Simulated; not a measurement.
# From Cs$_{2}$Rb to Rb

System: Cs$_{2}$Rb (6 atoms in the cell).
Method of run A: DFT, PBE, dispersion d3bj, plane waves, PAW, no spin polarisation.
System of run B: Rb (6 atoms in the cell).

On run A: The structure derives from a Materials Project entry. On run B: The structure derives from a Materials Project entry. Text and figures count atoms from 1; the logs count them from 0 in places.

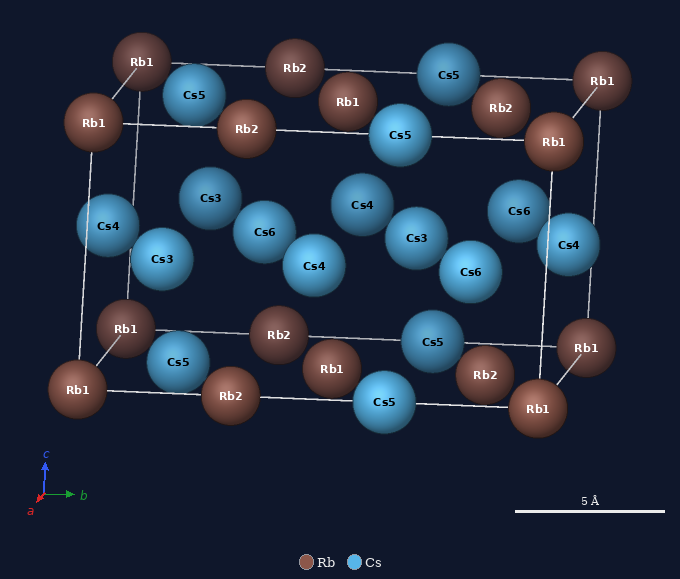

Fig. 1: The structure (spheres-only view of the cell 2 times as large as that of the calculation, set on its symmetry axes, seen slightly off an axis; atoms are numbered from 1 in the order of the input).

## The input, run A
```yaml
crystal:
  lattice:
    - [-3.7130352945, 3.7130352945, 7.3995592176]
    - [-7.4184915323, -3.7054562377, 3.6997796088]
    - [3.6913030151, -3.6913030152, 7.3778269382]
  atoms:
    - { symbol: Rb, position: [0.0003585905, -0.000717181, 0.0] }
    - { symbol: Rb, position: [0.3329747429, 0.3340505143, 0.0] }
    - { symbol: Cs, position: [0.1666666667, 0.6666666667, 0.5] }
    - { symbol: Cs, position: [0.4966545753, 0.0066908494, 0.5] }
    - { symbol: Cs, position: [0.6666666667, 0.6666666667, 0.0] }
    - { symbol: Cs, position: [0.836678758, 0.3266424839, 0.5] }
basis:
  ecutwfc: 420
  ecutrho_ratio: 4
kpoints:
  mp_grid: { grid: [6, 6, 4] }
hamiltonian:
  xc: pbe
  dispersion: d3bj
scf:
  occupations: { method: gaussian, width: 0.1 }
output:
  forces: true
  eigenvalues: true
  stress: true
```

Launched with:
```bash
dft run input.yaml --threads 1 --pin off --max-ram 2560MiB --backend cpu --events-out ev --progress --plain --runs-dir out
```

Hardware: 1 thread of Intel Xeon (Granite Rapids), 64 GiB of memory available, shared host.

## Output, shortened to warnings, some set-up lines, iterations and results (run A)
```
Basis set: ecut = 420 eV, 11913 PW (Γ), exchange–correlation on 128×128×128 points (8 copies of the dense FFT grid, shifted against one another)
Symmetry: 4 space group operations
k-points: 47 of 144
Initial density: superposition of atomic densities (neutral atoms: chi_scale 0, normalization atom), corrected by the library's trained network
[...]
SCF iter   1: F=—  HF=-29218.339369 eV  |F-HF|=—  |Δ(HF+E_count)|=         —  Δρ=6.88e-4  dr2=3.16e-2  ethr=1.77e-3  ⟨swp⟩=8.5  Hψ=6948  notcnv=0
SCF iter   2: F=—  HF=-29218.337725 eV  |F-HF|=—  |Δ(HF+E_count)|=   1.64e-3  Δρ=4.84e-4  dr2=1.75e-2  ethr=5.86e-5  ⟨swp⟩=2.8  Hψ=3098  notcnv=0  defer=1
SCF iter   3: F=—  HF=-29218.334342 eV  |F-HF|=—  |Δ(HF+E_count)|=   3.38e-3  Δρ=2.44e-4  dr2=3.80e-3  ethr=3.25e-5  ⟨swp⟩=2.0  Hψ=1644  notcnv=0  defer=1
SCF iter   4: F=—  HF=-29218.333275 eV  |F-HF|=—  |Δ(HF+E_count)|=   1.07e-3  Δρ=1.06e-4  dr2=1.00e-4  ethr=7.03e-6  ⟨swp⟩=2.2  Hψ=1742  notcnv=0  defer=1
SCF iter   5: F=—  HF=-29218.333326 eV  |F-HF|=—  |Δ(HF+E_count)|=   5.06e-5  Δρ=3.30e-5  dr2=2.01e-5  ethr=1.86e-7  ⟨swp⟩=3.2  Hψ=2814  notcnv=0  defer=1
SCF iter   6: F=—  HF=-29218.333388 eV  |F-HF|=—  |Δ(HF+E_count)|=   6.24e-5  Δρ=1.38e-5  dr2=2.92e-6  ethr=3.71e-8  ⟨swp⟩=2.1  Hψ=1790  notcnv=0  defer=2
SCF iter   7: F=—  HF=-29218.333388 eV  |F-HF|=—  |Δ(HF+E_count)|=   1.61e-7  Δρ=4.11e-6  dr2=2.78e-7  ethr=5.40e-9  ⟨swp⟩=2.9  Hψ=2649  notcnv=0  defer=2
SCF iter   8: F=-29218.333388 eV  HF=-29218.333388 eV  |F-HF|=1.65e-8  |Δ(HF+E_count)|=   2.26e-8  Δρ=1.57e-6  dr2=5.99e-8  ethr=1.85e-10  ⟨swp⟩=13.6  Hψ=9193  notcnv=0
SCF 1 converged in 8 iterations: F = -29218.333388 eV  dr2 = 5.99e-8
SCF converged after 8 iterations
Free energy (F): -29218.333388 eV
Harris-Foulkes:  -29218.333388 eV  (|F-HF|=1.65e-8)
Internal energy: -29218.303312 eV  (E = F + TS)
E sigma→0 (E₀):  -29218.318350 eV
Entropy (-TS):   -0.030076 eV (-5.013 meV/atom)
Fermi energy:    2.379357 eV
--- Per-component energies (eV) ---
  E_band       = -592.146134
  E_kinetic    = 945.067784
  E_local      = -2941.963553  (includes V_loc(G=0)·N_el)
  E_nonlocal   = 468.285741
  E_hartree    = 931.402896
  E_xc         = -950.443692
  E_vxc        = -769.061647  (∫ρ·V_xc dr)
  E_paw        = -25503.133269  (= ΣΔE_a)
  E_vpaw       = -157.277706  (= ΣTr[D̂ρ^β])
  E_aug_tail   = -0.000007  (compensation charges beyond the density's cutoff)
  E_ewald      = -2166.937117
  E_disp       = -0.582095  (pairwise vdW)
  E_smearing   = -0.030076  (= −TS)
  E_closure    = 0.000000  (closes the sum)
  Σ components = -29218.333388   (vs F -29218.333388, Δ=0.00e0)
--- Forces (eV/Å), atoms counted from 1 ---
  atom   1  Rb     0.00014434     0.00014434     0.00000000
  atom   2  Rb    -0.00014434    -0.00014434    -0.00000000
  atom   3  Cs     0.00000000     0.00000000     0.00000000
  atom   4  Cs     0.00032029     0.00032029     0.00000000
  atom   5  Cs     0.00000000     0.00000000    -0.00000000
  atom   6  Cs    -0.00032029    -0.00032029    -0.00000000
  max |Σ_I F_I| component: 1.26e-29 eV/Å
--- Stress (GPa, compression-positive) ---
        0.006240       0.001792      -0.002505
        0.001792       0.006240       0.002505
       -0.002505       0.002505      -0.002897
  P = ⅓ Tr σ = 0.0032 GPa (0.032 kbar)
```

For run B the input was changed thus:
```diff
-    - [-3.7130352945, 3.7130352945, 7.3995592176]
-    - [-7.4184915323, -3.7054562377, 3.6997796088]
-    - [3.6913030151, -3.6913030152, 7.3778269382]
+    - [-3.5065327156, 3.5065327156, 7.0130654312]
+    - [-7.0130654312, -3.5065327156, 3.5065327156]
+    - [3.5065327156, -3.5065327156, 7.0130654312]
-    - { symbol: Rb, position: [0.0003585905, -0.000717181, 0.0] }
-    - { symbol: Rb, position: [0.3329747429, 0.3340505143, 0.0] }
-    - { symbol: Cs, position: [0.1666666667, 0.6666666667, 0.5] }
-    - { symbol: Cs, position: [0.4966545753, 0.0066908494, 0.5] }
-    - { symbol: Cs, position: [0.6666666667, 0.6666666667, 0.0] }
-    - { symbol: Cs, position: [0.836678758, 0.3266424839, 0.5] }
+    - { symbol: Rb, position: [0.0, 0.0, 0.0] }
+    - { symbol: Rb, position: [0.3333333333, 0.3333333333, 0.0] }
+    - { symbol: Rb, position: [0.1666666667, 0.6666666667, 0.5] }
+    - { symbol: Rb, position: [0.5, 0.0, 0.5] }
+    - { symbol: Rb, position: [0.6666666667, 0.6666666667, 0.0] }
+    - { symbol: Rb, position: [0.8333333333, 0.3333333333, 0.5] }
-  ecutrho_ratio: 4
+  mixing: { preconditioner: none }
```

Predict how the results change.

The total energies belong to different systems, so their difference says nothing on which is more stable or more accurate. The volume per atom goes from 101.43 to 86.23 Å³. The SCF takes 6 iterations against 8. The plane waves at Γ go from 11913 to 10157. On the same kind of shared host run B took about 0.69 times as long.

## Output, shortened to warnings, some set-up lines, iterations and results (run B)
```
Basis set: ecut = 420 eV, 10157 PW (Γ), exchange–correlation on 120×120×120 points (8 copies of the dense FFT grid, shifted against one another)
Symmetry: 24 space group operations
k-points: 47 of 144
Initial density: superposition of atomic densities (neutral atoms: chi_scale 0, normalization atom), corrected by the library's trained network
[...]
SCF iter   1: F=—  HF=-19604.752893 eV  |F-HF|=—  |Δ(HF+E_count)|=         —  Δρ=1.75e-4  dr2=1.64e-4  ethr=1.77e-3  ⟨swp⟩=8.4  Hψ=6411  notcnv=0
SCF iter   2: F=—  HF=-19604.753267 eV  |F-HF|=—  |Δ(HF+E_count)|=   3.74e-4  Δρ=1.18e-4  dr2=6.35e-5  ethr=3.04e-7  ⟨swp⟩=3.6  Hψ=4529  notcnv=0
SCF iter   3: F=—  HF=-19604.753218 eV  |F-HF|=—  |Δ(HF+E_count)|=   4.92e-5  Δρ=4.83e-5  dr2=8.69e-6  ethr=1.18e-7  ⟨swp⟩=2.0  Hψ=2558  notcnv=0
SCF iter   4: F=—  HF=-19604.753215 eV  |F-HF|=—  |Δ(HF+E_count)|=   2.65e-6  Δρ=1.95e-5  dr2=7.59e-7  ethr=1.61e-8  ⟨swp⟩=2.6  Hψ=2630  notcnv=0
SCF iter   5: F=—  HF=-19604.753216 eV  |F-HF|=—  |Δ(HF+E_count)|=   8.14e-8  Δρ=9.34e-6  dr2=2.14e-7  ethr=1.41e-9  ⟨swp⟩=1.9  Hψ=2107  notcnv=0
SCF iter   6: F=-19604.753215 eV  HF=-19604.753215 eV  |F-HF|=1.15e-9  |Δ(HF+E_count)|=   4.43e-8  Δρ=9.23e-7  dr2=2.37e-9  ethr=1.85e-10  ⟨swp⟩=9.5  Hψ=7504  notcnv=0
SCF 1 converged in 6 iterations: F = -19604.753215 eV  dr2 = 2.37e-9
SCF converged after 6 iterations
Free energy (F): -19604.753215 eV
Harris-Foulkes:  -19604.753215 eV  (|F-HF|=1.15e-9)
Internal energy: -19604.735272 eV  (E = F + TS)
E sigma→0 (E₀):  -19604.744244 eV
Entropy (-TS):   -0.017943 eV (-2.991 meV/atom)
Fermi energy:    2.180067 eV
--- Per-component energies (eV) ---
  E_band       = -699.970537
  E_kinetic    = 1145.173678
  E_local      = -4185.214003  (includes V_loc(G=0)·N_el)
  E_nonlocal   = 1041.851708
  E_hartree    = 1165.836236
  E_xc         = -775.984144
  E_vxc        = -811.553481  (∫ρ·V_xc dr)
  E_paw        = -15708.176823  (= ΣΔE_a)
  E_vpaw       = -221.898529  (= ΣTr[D̂ρ^β])
  E_aug_tail   = -0.000005  (compensation charges beyond the density's cutoff)
  E_ewald      = -2287.580880
  E_disp       = -0.641039  (pairwise vdW)
  E_smearing   = -0.017943  (= −TS)
  E_closure    = -0.000000  (closes the sum)
  Σ components = -19604.753215   (vs F -19604.753215, Δ=0.00e0)
--- Forces (eV/Å), atoms counted from 1 ---
  atom   1  Rb     0.00000000    -0.00000000    -0.00000000
  atom   2  Rb     0.00000000     0.00000000     0.00000000
  atom   3  Rb     0.00000000     0.00000000     0.00000000
  atom   4  Rb     0.00000000    -0.00000000     0.00000000
  atom   5  Rb    -0.00000000     0.00000000     0.00000000
  atom   6  Rb     0.00000000    -0.00000000     0.00000000
  max |Σ_I F_I| component: 4.80e-26 eV/Å
--- Stress (GPa, compression-positive) ---
       -0.007812       0.017737      -0.011241
        0.017737      -0.007812       0.011241
       -0.011241       0.011241      -0.035653
  P = ⅓ Tr σ = -0.0171 GPa (-0.171 kbar)
```

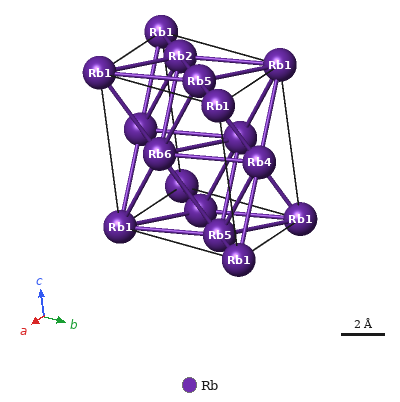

Fig. 2: The input structure of run B (ball-and-stick view of the cell of the calculation, seen slightly off an axis; atoms are numbered from 1 in the order of the input).

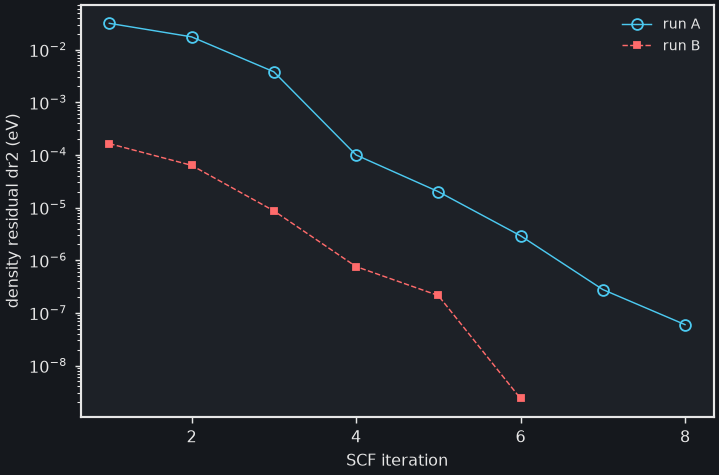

Fig. 3: Convergence of the two runs: density residual dr2 against the SCF iteration. Run A takes 8 iterations in all, and run B takes 6.

## The two runs side by side

```tsv
quantity	run A	run B
outcome	converged	converged
free energy per atom (eV)	−4869.7222	−3267.4589
energy per atom, smearing taken to zero (eV)	−4869.7197	−3267.4574
gap on the mesh (eV)	0.00	0.00
pressure (GPa)	0.00	−0.02
volume per atom (Å³)	101.43	86.23
largest force (eV/Å)	0.000	0.000
SCF iterations	8	6
irreducible k-points	47	47
plane waves at Γ	11913	10157
wall time (shared host)	35 s	24 s
```
